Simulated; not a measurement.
# Two runs on AlCu3

System: AlCu3 (P-4m2, 4 atoms in the cell).
Method of run A: DFT LDA, scalar-relativistic, plane waves, PAW, PAW set soft_1, no spin polarisation.

The structure derives from a Materials Project entry. Text and figures count atoms from 1; the logs count them from 0 in places.

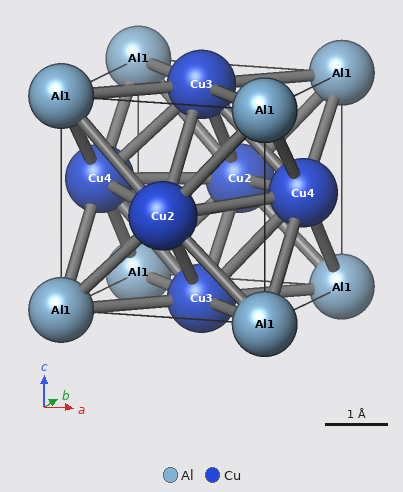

Fig. 1: The input geometry (ball-and-stick view of the cell of the calculation, set on other vectors, seen slightly off an axis; atoms are numbered from 1 in the order of the input). An atom can appear more than once, as a periodic image. Near neighbours in the periodic cell (some may lie outside the picture): Al has 12 Cu at 2.43 to 2.56 Å; Cu has 4 Al at 2.43 to 2.56 Å and 8 Cu at 2.43 to 2.56 Å.

**The input, run A**
```yaml
crystal:
  lattice:
    - [3.5290891026, 0.0, 0.0]
    - [0.0, 3.5290891026, 0.0]
    - [0.0, 0.0, 3.5290891026]
  atoms:
    - { symbol: Al, position: [0.0, 0.0, 0.0] }
    - { symbol: Cu, position: [0.5, 0.4732517947, 0.0] }
    - { symbol: Cu, position: [0.5, 0.0, 0.5] }
    - { symbol: Cu, position: [0.0, 0.5267482053, 0.5] }
basis:
  ecutwfc: 520.0
kpoints:
  mp_grid: { grid: [12, 12, 12] }
hamiltonian:
  xc: lda
  pseudopotentials: { kind: paw, paw: { folder: soft_1 } }
scf:
  occupations: { method: gaussian, width: 0.15 }
output:
  forces: true
  stress: true
  eigenvalues: true
```

Command:
```bash
dft run input.yaml --threads 2 --pin off --max-ram 4096MiB --backend cpu --events-out ev --progress --plain --runs-dir out
```

Hardware: 2 threads of Arm Neoverse V1, 24 GiB of memory available, shared host.

**Output, shortened to warnings, some set-up lines, iterations and results (run A)**
```
Warning: [file] the record states the generating functional pbe (its physics header spells it `PBE`), which answers neither for hamiltonian.xc's functional nor for the lda family's — results may be inconsistent (PPs are generated against a specific XC)
Warning: [file] the record states the generating functional pbe (its physics header spells it `PBE`), which answers neither for hamiltonian.xc's functional nor for the lda family's — results may be inconsistent (PPs are generated against a specific XC)
Basis set: ecut = 520 eV, 1213 PW (Γ)
Symmetry: 8 space group operations
k-points: 196 of 1728 (time reversal used)
Initial density: superposition of atomic densities (chi_scale 0.1, normalization cell, long waves kept (reshape's long-wave potential 0.00 eV rms))
[...]
SCF iter   1: F=—  HF=-20186.372794 eV  |F-HF|=—  |Δ(HF+E_count)|=         —  Δρ=3.50e-1  dr2=3.40e1  ethr=3.10e-3  ⟨swp⟩=4.9  Hψ=24271  notcnv=0  defer=8
SCF iter   2: F=—  HF=-20181.728772 eV  |F-HF|=—  |Δ(HF+E_count)|=    4.64e0  Δρ=8.96e-2  dr2=3.04e0  ethr=3.10e-3  ⟨swp⟩=2.4  Hψ=15529  notcnv=0  defer=243
SCF iter   3: F=—  HF=-20180.882616 eV  |F-HF|=—  |Δ(HF+E_count)|=   8.46e-1  Δρ=5.52e-2  dr2=1.21e0  ethr=3.10e-3  ⟨swp⟩=2.0  Hψ=9526  notcnv=0  defer=260
SCF iter   4: F=—  HF=-20180.669404 eV  |F-HF|=—  |Δ(HF+E_count)|=   2.13e-1  Δρ=1.16e-2  dr2=6.50e-2  ethr=2.02e-3  ⟨swp⟩=2.1  Hψ=10473  notcnv=0  defer=260
SCF iter   5: F=—  HF=-20180.706611 eV  |F-HF|=—  |Δ(HF+E_count)|=   3.72e-2  Δρ=1.87e-3  dr2=1.38e-3  ethr=1.08e-4  ⟨swp⟩=2.0  Hψ=12908  notcnv=0  defer=259
SCF iter   6: F=—  HF=-20180.709437 eV  |F-HF|=—  |Δ(HF+E_count)|=   2.83e-3  Δρ=8.49e-4  dr2=5.50e-4  ethr=2.31e-6  ⟨swp⟩=2.0  Hψ=12770  notcnv=0  defer=259
SCF iter   7: F=—  HF=-20180.709330 eV  |F-HF|=—  |Δ(HF+E_count)|=   1.07e-4  Δρ=2.74e-4  dr2=4.34e-5  ethr=9.17e-7  ⟨swp⟩=2.0  Hψ=10310  notcnv=0  defer=259
SCF iter   8: F=—  HF=-20180.709305 eV  |F-HF|=—  |Δ(HF+E_count)|=   2.44e-5  Δρ=3.13e-4  dr2=2.71e-5  ethr=7.23e-8  ⟨swp⟩=2.0  Hψ=10323  notcnv=0  defer=259
SCF iter   9: F=—  HF=-20180.709297 eV  |F-HF|=—  |Δ(HF+E_count)|=   8.73e-6  Δρ=3.47e-5  dr2=3.43e-7  ethr=4.51e-8  ⟨swp⟩=2.0  Hψ=9873  notcnv=0  defer=259
SCF iter  10: F=-20180.709297 eV  HF=-20180.709297 eV  |F-HF|=2.76e-8  |Δ(HF+E_count)|=   4.74e-8  Δρ=9.33e-6  dr2=2.62e-8  ethr=1.67e-10  ⟨swp⟩=9.6  Hψ=32703  notcnv=0
SCF 1 converged in 10 iterations: F = -20180.709297 eV  dr2 = 2.62e-8
SCF converged after 10 iterations
Free energy (F): -20180.709297 eV
Harris-Foulkes:  -20180.709297 eV  (|F-HF|=2.76e-8)
Internal energy: -20180.698343 eV  (E = F + TS)
E sigma→0 (E₀):  -20180.703820 eV
Entropy (-TS):   -0.010953 eV (-2.738 meV/atom)
Fermi energy:    16.581212 eV
--- Per-component energies (eV) ---
  E_band       = -1094.562184
  E_kinetic    = 822.612642
  E_local      = -14846.927981  (includes V_loc(G=0)·N_el)
  E_nonlocal   = 2682.542534
  E_hartree    = 6387.527533
  E_xc         = -250.319890
  E_vxc        = -305.517762  (∫ρ·V_xc dr)
  E_paw        = -5677.000708  (= ΣΔE_a)
  E_vpaw       = -2222.335787  (= ΣTr[D̂ρ^β])
  E_aug_tail   = 0.000980  (compensation charges beyond the density's cutoff)
  E_ewald      = -9300.538153
  E_core_change = 1.404699  (= ΣΔE_core)
  E_smearing   = -0.010953  (= −TS)
  E_closure    = -0.000000  (closes the sum)
  Σ components = -20180.709297   (vs F -20180.709297, Δ=0.00e0)
--- Forces (eV/Å), atoms counted from 1 ---
  atom   1  Al    -0.00000000     0.00000000     0.00000000
  atom   2  Cu     0.00000000     0.78390656     0.00000000
  atom   3  Cu    -0.00000000     0.00000000     0.00000000
  atom   4  Cu     0.00000000    -0.78390656     0.00000000
  max |Σ_I F_I| component: 1.73e-17 eV/Å
--- Stress (GPa, compression-positive) ---
       10.348741       0.000000       0.000000
        0.000000      10.510887       0.000000
        0.000000       0.000000      10.348741
  P = ⅓ Tr σ = 10.4028 GPa (104.028 kbar)
```

For run B the input was changed thus:
```diff
-    - { symbol: Cu, position: [0.5, 0.4732517947, 0.0] }
+    - { symbol: Cu, position: [0.5, 0.5, 0.0] }
-    - { symbol: Cu, position: [0.0, 0.5267482053, 0.5] }
+    - { symbol: Cu, position: [0.0, 0.5, 0.5] }
-  ecutwfc: 520.0
+  ecutrho_ratio: 6
```

What does this change do to the results?

With the same functional and potentials, run B lies 17.3 meV per atom lower (other lines of the input change too). The pressure goes from 10.40 to 9.49 GPa. The largest force goes from 0.784 to 0.000 eV/Å. The SCF takes 9 iterations against 10. The irreducible k-points go from 196 to 84. The plane waves at Γ go from 1213 to 847. On the same kind of shared host run B took about 0.2 times as long.

**Output, shortened to warnings, some set-up lines, iterations and results (run B)**
```
Warning: [file] the record states the generating functional pbe (its physics header spells it `PBE`), which answers neither for hamiltonian.xc's functional nor for the lda family's — results may be inconsistent (PPs are generated against a specific XC)
Warning: [file] the record states the generating functional pbe (its physics header spells it `PBE`), which answers neither for hamiltonian.xc's functional nor for the lda family's — results may be inconsistent (PPs are generated against a specific XC)
Basis set: ecut = 420 eV, 847 PW (Γ)
Symmetry: 48 space group operations
k-points: 84 of 1728
Initial density: superposition of atomic densities (chi_scale 0.1, normalization cell, long waves kept (reshape's long-wave potential 0.00 eV rms))
[...]
SCF iter   1: F=—  HF=-20186.432378 eV  |F-HF|=—  |Δ(HF+E_count)|=         —  Δρ=3.50e-1  dr2=3.39e1  ethr=3.10e-3  ⟨swp⟩=4.9  Hψ=10396  notcnv=0  defer=2
SCF iter   2: F=—  HF=-20181.761530 eV  |F-HF|=—  |Δ(HF+E_count)|=    4.67e0  Δρ=8.78e-2  dr2=2.98e0  ethr=3.10e-3  ⟨swp⟩=2.1  Hψ=6625  notcnv=0  defer=102
SCF iter   3: F=—  HF=-20180.952700 eV  |F-HF|=—  |Δ(HF+E_count)|=   8.09e-1  Δρ=5.23e-2  dr2=1.11e0  ethr=3.10e-3  ⟨swp⟩=2.0  Hψ=4011  notcnv=0  defer=109
SCF iter   4: F=—  HF=-20180.751288 eV  |F-HF|=—  |Δ(HF+E_count)|=   2.01e-1  Δρ=1.06e-2  dr2=5.89e-2  ethr=1.84e-3  ⟨swp⟩=2.1  Hψ=4479  notcnv=0  defer=109
SCF iter   5: F=—  HF=-20180.777328 eV  |F-HF|=—  |Δ(HF+E_count)|=   2.60e-2  Δρ=1.92e-3  dr2=1.45e-3  ethr=9.82e-5  ⟨swp⟩=2.0  Hψ=5352  notcnv=0  defer=109
SCF iter   6: F=—  HF=-20180.778632 eV  |F-HF|=—  |Δ(HF+E_count)|=   1.30e-3  Δρ=7.08e-4  dr2=4.51e-4  ethr=2.41e-6  ⟨swp⟩=2.0  Hψ=5077  notcnv=0  defer=109
SCF iter   7: F=—  HF=-20180.778506 eV  |F-HF|=—  |Δ(HF+E_count)|=   1.26e-4  Δρ=1.79e-4  dr2=2.25e-5  ethr=7.52e-7  ⟨swp⟩=2.0  Hψ=4395  notcnv=0  defer=109
SCF iter   8: F=—  HF=-20180.778489 eV  |F-HF|=—  |Δ(HF+E_count)|=   1.72e-5  Δρ=3.37e-5  dr2=5.25e-7  ethr=3.75e-8  ⟨swp⟩=2.0  Hψ=4409  notcnv=0  defer=109
SCF iter   9: F=-20180.778488 eV  HF=-20180.778488 eV  |F-HF|=9.67e-9  |Δ(HF+E_count)|=   2.31e-7  Δρ=7.17e-6  dr2=1.57e-8  ethr=1.67e-10  ⟨swp⟩=9.2  Hψ=13211  notcnv=0
SCF 1 converged in 9 iterations: F = -20180.778488 eV  dr2 = 1.57e-8
SCF converged after 9 iterations
Free energy (F): -20180.778488 eV
Harris-Foulkes:  -20180.778488 eV  (|F-HF|=9.67e-9)
Internal energy: -20180.766539 eV  (E = F + TS)
E sigma→0 (E₀):  -20180.772514 eV
Entropy (-TS):   -0.011949 eV (-2.987 meV/atom)
Fermi energy:    16.583906 eV
--- Per-component energies (eV) ---
  E_band       = -1093.939403
  E_kinetic    = 822.340249
  E_local      = -14844.487794  (includes V_loc(G=0)·N_el)
  E_nonlocal   = 2681.588314
  E_hartree    = 6386.439518
  E_xc         = -250.284904
  E_vxc        = -305.476207  (∫ρ·V_xc dr)
  E_paw        = -5676.188995  (= ΣΔE_a)
  E_vpaw       = -2220.779492  (= ΣTr[D̂ρ^β])
  E_aug_tail   = 0.001158  (compensation charges beyond the density's cutoff)
  E_ewald      = -9301.578785
  E_core_change = 1.404699  (= ΣΔE_core)
  E_smearing   = -0.011949  (= −TS)
  E_closure    = 0.000000  (closes the sum)
  Σ components = -20180.778488   (vs F -20180.778488, Δ=0.00e0)
--- Forces (eV/Å), atoms counted from 1 ---
  atom   1  Al    -0.00000000    -0.00000000    -0.00000000
  atom   2  Cu     0.00000000    -0.00000000     0.00000000
  atom   3  Cu     0.00000000    -0.00000000     0.00000000
  atom   4  Cu     0.00000000    -0.00000000    -0.00000000
  max |Σ_I F_I| component: 1.36e-28 eV/Å
--- Stress (GPa, compression-positive) ---
        9.490558      -0.000000       0.000000
       -0.000000       9.490558       0.000000
        0.000000       0.000000       9.490558
  P = ⅓ Tr σ = 9.4906 GPa (94.906 kbar)
```

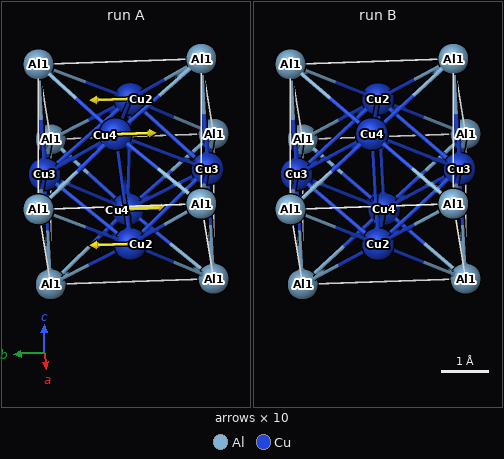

Fig. 2: The two input geometries at one scale (ball-and-stick view of the cell of the calculation, seen at an oblique angle). The yellow arrows on the first give the shifts of the atoms relative to the cell, magnified 10 times. The largest moves, 0.094 Å, are those of Cu2 and Cu4. Al stays in place. The cell doesn't change. Among the contacts that change: Al1–Cu2 2.563 → 2.495 Å, Cu2–Cu3 2.563 → 2.495 Å, Cu2–Cu4 2.503 → 2.495 Å.

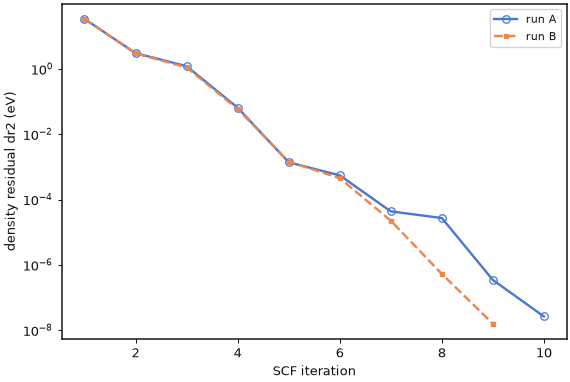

Fig. 3: Convergence of the two runs: density residual dr2 against the SCF iteration. Run A takes 10 iterations in all, and run B takes 9.

**The two runs side by side**

```tsv
quantity	run A	run B
outcome	converged	converged
free energy per atom (eV)	−5045.1773	−5045.1946
energy per atom, smearing taken to zero (eV)	−5045.1760	−5045.1931
gap on the mesh (eV)	0.00	0.00
pressure (GPa)	10.40	9.49
largest force (eV/Å)	0.784	0.000
SCF iterations	10	9
irreducible k-points	196	84
plane waves at Γ	1213	847
wall time (shared host)	28 s	5.5 s
```

For both runs: Warnings: the PAW datasets were made with another functional. For run A: The cell is under a pressure of 10.4 GPa at this level, so it is not at its volume of zero pressure. For run B: The cell is under a pressure of 9.5 GPa at this level, so it is not at its volume of zero pressure.
